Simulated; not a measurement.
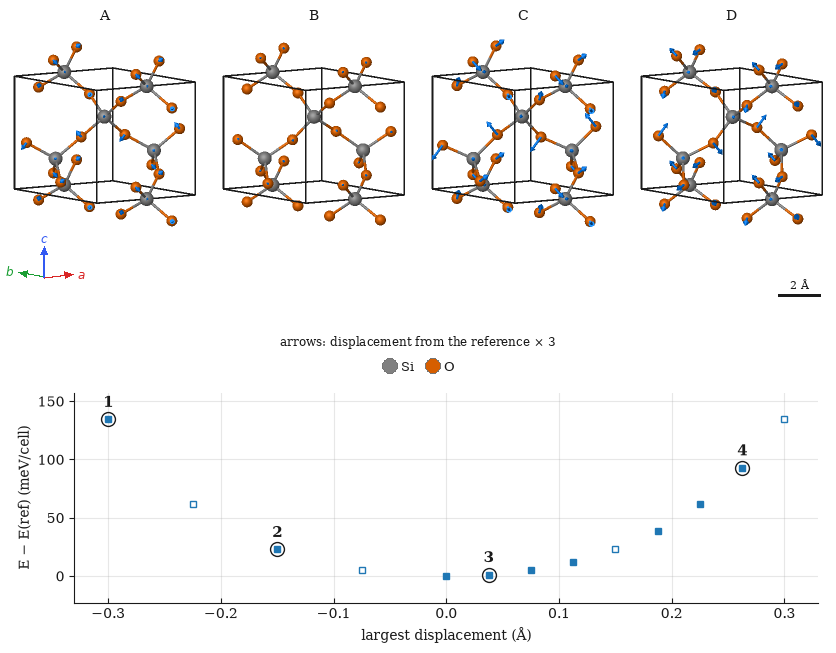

Crystalline SiO2 (P6_422): a normal mode at the zone centre (one arbitrary combination within a set of 2 degenerate modes) is frozen in with the cell fixed, the amplitude being the largest displacement of an atom. The frames are shuffled; the numbered points of the plot belong to them. Hollow markers are points alike by symmetry, not computed again. A ball-and-stick model of the cell of the calculation, seen from a free direction. Blue arrows: displacements from the reference.

The calculation used DFT PBE, scalar-relativistic, plane waves, PAW. (plane-wave cutoff 420 eV; k-point mesh 6 × 6 × 4; occupations gaussian; smearing width 0.05 eV; no spin polarisation). Energies (free energies at the smearing named) are counted from the relaxed crystal.

Which frame belongs to which numbered point?

Point 1 is frame C (the amplitude −0.30 Å, 134.4 meV/cell); 2 is frame A (the amplitude −0.15 Å, 22.8 meV/cell); 3 is frame B (the amplitude 0.0375 Å, 1.2 meV/cell); 4 is frame D (the amplitude 0.2625 Å, 92.8 meV/cell). The harmonic wavenumber of the mode is 81 cm⁻¹, a stable vibration. The lowest computed point lies at the amplitude 0.00 Å (0.0 meV/cell). The well is symmetric.

Wall-clock times, where recorded: PBE single point (9 runs, 9 atoms), 4.8 to 18 s each; PBE phonon run, 66 s. They ran on 2 threads of Arm Neoverse V2. Launch command: `dft run input.yaml --threads 2 --pin off --max-ram 5120MiB --backend cpu --events-out ev --progress --plain --runs-dir out`. Each time covers all that its run computed. The hosts were shared, and the program was a development build.
